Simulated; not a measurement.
## From Ge to Sn

System: Ge (P6₃/mmc, 4 atoms in the cell).
Method of run 1: DFT PBE, scalar-relativistic, plane waves, PAW, no spin polarisation.
System of run 2: Sn (4 atoms in the cell).

On run 1: The structure derives from a Materials Project entry. On run 2: The structure was made by swapping elements on the sites of another compound; it need not be a known phase. It belongs to a series of runs on one base structure; here: Ge -> Sn on all its sites. Text and figures count atoms from 1; the logs count them from 0 in places.

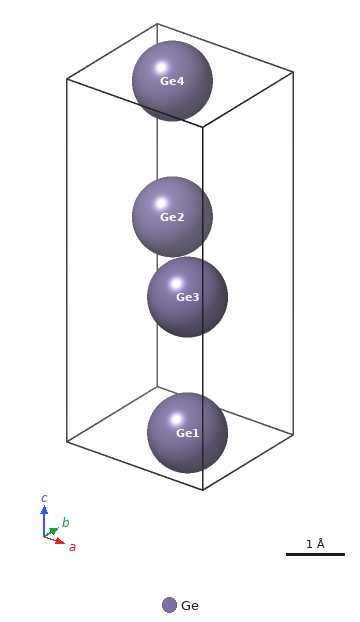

**Figure 1.** The structure as given in the input (spheres-only view of the cell of the calculation, seen slightly off an axis; atoms are numbered from 1 in the order of the input).

The input, run 1:
```yaml
crystal:
  lattice:
    - [3.9975858431, 0.0, 0.0]
    - [-1.9987929216, 3.462010894, 0.0]
    - [0.0, 0.0, 6.59937795]
  atoms:
    - { symbol: Ge, position: [0.66666667, 0.33333333, 0.06290125] }
    - { symbol: Ge, position: [0.33333333, 0.66666667, 0.56290125] }
    - { symbol: Ge, position: [0.66666667, 0.33333333, 0.43709875] }
    - { symbol: Ge, position: [0.33333333, 0.66666667, 0.93709875] }
basis:
  ecutwfc: 420
kpoints:
  mp_grid: { grid: [6, 6, 4] }
hamiltonian:
  xc: pbe
scf:
  occupations: { method: gaussian, width: 0.1 }
output:
  forces: true
  stress: true
  eigenvalues: true
```

Command:
```bash
dft run input.yaml --threads 1 --pin off --max-ram 2560MiB --backend cpu --events-out ev --progress --plain --runs-dir out
```

Hardware: 1 thread of AMD EPYC (Zen 3), 176 GiB of memory available, shared host.

Output, shortened to warnings, some set-up lines, iterations and results (run 1):
```
Basis set: ecut = 420 eV, 1763 PW (Γ), exchange–correlation on 54×54×90 points (8 copies of the dense FFT grid, shifted against one another)
Symmetry: 24 space group operations
k-points: 21 of 144
Initial density: superposition of atomic densities (neutral atoms: chi_scale 0, normalization atom), corrected by the library's trained network
[...]
SCF iter   1: F=—  HF=-17179.791234 eV  |F-HF|=—  |Δ(HF+E_count)|=         —  Δρ=1.12e-3  dr2=1.17e-3  ethr=1.77e-3  ⟨swp⟩=5.8  Hψ=2720  notcnv=0
SCF iter   2: F=—  HF=-17179.789590 eV  |F-HF|=—  |Δ(HF+E_count)|=   1.64e-3  Δρ=9.00e-4  dr2=5.00e-4  ethr=2.08e-6  ⟨swp⟩=2.0  Hψ=1409  notcnv=0
SCF iter   3: F=—  HF=-17179.789445 eV  |F-HF|=—  |Δ(HF+E_count)|=   1.45e-4  Δρ=4.61e-4  dr2=1.64e-4  ethr=8.93e-7  ⟨swp⟩=2.0  Hψ=1194  notcnv=0
SCF iter   4: F=—  HF=-17179.789531 eV  |F-HF|=—  |Δ(HF+E_count)|=   8.59e-5  Δρ=1.80e-4  dr2=1.46e-5  ethr=2.93e-7  ⟨swp⟩=2.0  Hψ=1276  notcnv=0
SCF iter   5: F=—  HF=-17179.789387 eV  |F-HF|=—  |Δ(HF+E_count)|=   1.44e-4  Δρ=4.11e-5  dr2=8.42e-7  ethr=2.61e-8  ⟨swp⟩=2.0  Hψ=1269  notcnv=0
SCF iter   6: F=-17179.789387 eV  HF=-17179.789387 eV  |F-HF|=1.93e-9  |Δ(HF+E_count)|=   7.27e-8  Δρ=2.52e-6  dr2=4.21e-9  ethr=1.79e-10  ⟨swp⟩=5.2  Hψ=3002  notcnv=0
SCF 1 converged in 6 iterations: F = -17179.789387 eV  dr2 = 4.21e-9
SCF converged after 6 iterations
Free energy (F): -17179.789387 eV
Harris-Foulkes:  -17179.789387 eV  (|F-HF|=1.93e-9)
Internal energy: -17179.788230 eV  (E = F + TS)
E sigma→0 (E₀):  -17179.788809 eV
Entropy (-TS):   -0.001157 eV (-0.289 meV/atom)
Fermi energy:    8.546121 eV
--- Per-component energies (eV) ---
  E_band       = -602.048504
  E_kinetic    = 446.075115
  E_local      = -9921.108091  (includes V_loc(G=0)·N_el)
  E_nonlocal   = 1674.357190
  E_hartree    = 4354.678142
  E_xc         = -302.339736
  E_vxc        = -258.533590  (∫ρ·V_xc dr)
  E_paw        = -8079.726729  (= ΣΔE_a)
  E_vpaw       = -1252.193748  (= ΣTr[D̂ρ^β])
  E_aug_tail   = 0.001446  (compensation charges beyond the density's cutoff)
  E_ewald      = -5351.725568
  E_smearing   = -0.001157  (= −TS)
  E_closure    = 0.000000  (closes the sum)
  Σ components = -17179.789387   (vs F -17179.789387, Δ=0.00e0)
--- Forces (eV/Å), atoms counted from 1 ---
  atom   1  Ge    -0.00000000     0.00000000     0.01572821
  atom   2  Ge     0.00000000    -0.00000000     0.01572821
  atom   3  Ge    -0.00000000     0.00000000    -0.01572821
  atom   4  Ge    -0.00000000    -0.00000000    -0.01572821
  max |Σ_I F_I| component: 6.94e-17 eV/Å
--- Stress (GPa, compression-positive) ---
        3.218214      -0.000000       0.000000
       -0.000000       3.218214       0.000000
        0.000000       0.000000       2.602637
  P = ⅓ Tr σ = 3.0130 GPa (30.130 kbar)
```

For run 2 the input was changed thus:
```diff
-    - [3.9975858431, 0.0, 0.0]
-    - [-1.9987929216, 3.462010894, 0.0]
-    - [0.0, 0.0, 6.59937795]
+    - [4.4782619153, 0.0, 0.0]
+    - [-2.2391309577, 3.8782885834, 0.0]
+    - [0.0, 0.0, 7.3853466719]
-    - { symbol: Ge, position: [0.66666667, 0.33333333, 0.06290125] }
-    - { symbol: Ge, position: [0.33333333, 0.66666667, 0.56290125] }
-    - { symbol: Ge, position: [0.66666667, 0.33333333, 0.43709875] }
-    - { symbol: Ge, position: [0.33333333, 0.66666667, 0.93709875] }
+    - { symbol: Sn, position: [0.6666666667, 0.3333333333, 0.0627911807] }
+    - { symbol: Sn, position: [0.3333333333, 0.6666666667, 0.5627911807] }
+    - { symbol: Sn, position: [0.6666666667, 0.3333333333, 0.4372088193] }
+    - { symbol: Sn, position: [0.3333333333, 0.6666666667, 0.9372088193] }
```

What does this change do to the results?

The total energies belong to different systems, so their difference says nothing on which is more stable or more accurate. The pressure goes from 3.01 to 6.96 GPa. The largest force goes from 0.016 to 0.060 eV/Å. The volume per atom goes from 22.83 to 32.07 Å³. The number of SCF iterations is the same. The plane waves at Γ go from 1763 to 2539. On the same kind of shared host run 2 took about 1.8 times as long.

Output, shortened to warnings, some set-up lines, iterations and results (run 2):
```
Basis set: ecut = 420 eV, 2539 PW (Γ), exchange–correlation on 60×60×100 points (8 copies of the dense FFT grid, shifted against one another)
Symmetry: 24 space group operations
k-points: 21 of 144
Initial density: superposition of atomic densities (neutral atoms: chi_scale 0, normalization atom), corrected by the library's trained network
[...]
SCF iter   1: F=—  HF=-24096.402244 eV  |F-HF|=—  |Δ(HF+E_count)|=         —  Δρ=6.48e-4  dr2=7.20e-4  ethr=1.77e-3  ⟨swp⟩=6.8  Hψ=3388  notcnv=0
SCF iter   2: F=—  HF=-24096.401403 eV  |F-HF|=—  |Δ(HF+E_count)|=   8.41e-4  Δρ=3.73e-4  dr2=2.05e-4  ethr=1.29e-6  ⟨swp⟩=2.7  Hψ=1487  notcnv=0
SCF iter   3: F=—  HF=-24096.401552 eV  |F-HF|=—  |Δ(HF+E_count)|=   1.49e-4  Δρ=1.48e-4  dr2=2.96e-5  ethr=3.67e-7  ⟨swp⟩=2.0  Hψ=1276  notcnv=0
SCF iter   4: F=—  HF=-24096.401567 eV  |F-HF|=—  |Δ(HF+E_count)|=   1.53e-5  Δρ=5.71e-5  dr2=4.42e-6  ethr=5.28e-8  ⟨swp⟩=2.2  Hψ=1247  notcnv=0
SCF iter   5: F=—  HF=-24096.401569 eV  |F-HF|=—  |Δ(HF+E_count)|=   1.77e-6  Δρ=1.05e-5  dr2=1.89e-7  ethr=7.90e-9  ⟨swp⟩=2.0  Hψ=1276  notcnv=0
SCF iter   6: F=-24096.401569 eV  HF=-24096.401569 eV  |F-HF|=2.24e-9  |Δ(HF+E_count)|=   3.34e-7  Δρ=5.05e-6  dr2=2.47e-8  ethr=1.79e-10  ⟨swp⟩=9.0  Hψ=2875  notcnv=0
SCF 1 converged in 6 iterations: F = -24096.401569 eV  dr2 = 2.47e-8
SCF converged after 6 iterations
Free energy (F): -24096.401569 eV
Harris-Foulkes:  -24096.401569 eV  (|F-HF|=2.24e-9)
Internal energy: -24096.400417 eV  (E = F + TS)
E sigma→0 (E₀):  -24096.400993 eV
Entropy (-TS):   -0.001152 eV (-0.288 meV/atom)
Fermi energy:    8.713050 eV
--- Per-component energies (eV) ---
  E_band       = -456.471549
  E_kinetic    = 753.880154
  E_local      = -4457.853907  (includes V_loc(G=0)·N_el)
  E_nonlocal   = -127.174451
  E_hartree    = 2596.667059
  E_xc         = -1529.718062
  E_vxc        = -384.382698  (∫ρ·V_xc dr)
  E_paw        = -16553.349718  (= ΣΔE_a)
  E_vpaw       = -1434.287809  (= ΣTr[D̂ρ^β])
  E_aug_tail   = -0.000002  (compensation charges beyond the density's cutoff)
  E_ewald      = -4778.851490
  E_smearing   = -0.001152  (= −TS)
  E_closure    = -0.000000  (closes the sum)
  Σ components = -24096.401569   (vs F -24096.401569, Δ=0.00e0)
--- Forces (eV/Å), atoms counted from 1 ---
  atom   1  Sn     0.00000000     0.00000000     0.06022641
  atom   2  Sn    -0.00000000    -0.00000000     0.06022641
  atom   3  Sn     0.00000000     0.00000000    -0.06022641
  atom   4  Sn    -0.00000000    -0.00000000    -0.06022641
  max |Σ_I F_I| component: 1.39e-17 eV/Å
--- Stress (GPa, compression-positive) ---
        7.163418      -0.000000       0.000000
       -0.000000       7.163418       0.000000
        0.000000       0.000000       6.546496
  P = ⅓ Tr σ = 6.9578 GPa (69.578 kbar)
```

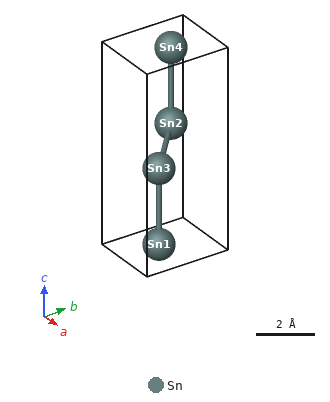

**Figure 2.** The input structure of run 2 (ball-and-stick view of the cell of the calculation, seen slightly off an axis; atoms are numbered from 1 in the order of the input).

The two runs side by side:

| quantity | run 1 | run 2 |
| --- | --- | --- |
| outcome | converged | converged |
| free energy per atom (eV) | −4294.9473 | −6024.1004 |
| pressure (GPa) | 3.01 | 6.96 |
| volume per atom (Å³) | 22.83 | 32.07 |
| largest force (eV/Å) | 0.016 | 0.060 |
| SCF iterations | 6 | 6 |
| irreducible k-points | 21 | 21 |
| plane waves at Γ | 1763 | 2539 |
| wall time (shared host) | 2.6 s | 4.7 s |

For run 2: The cell is under a pressure of 7.0 GPa at this level, so it is not at its volume of zero pressure.
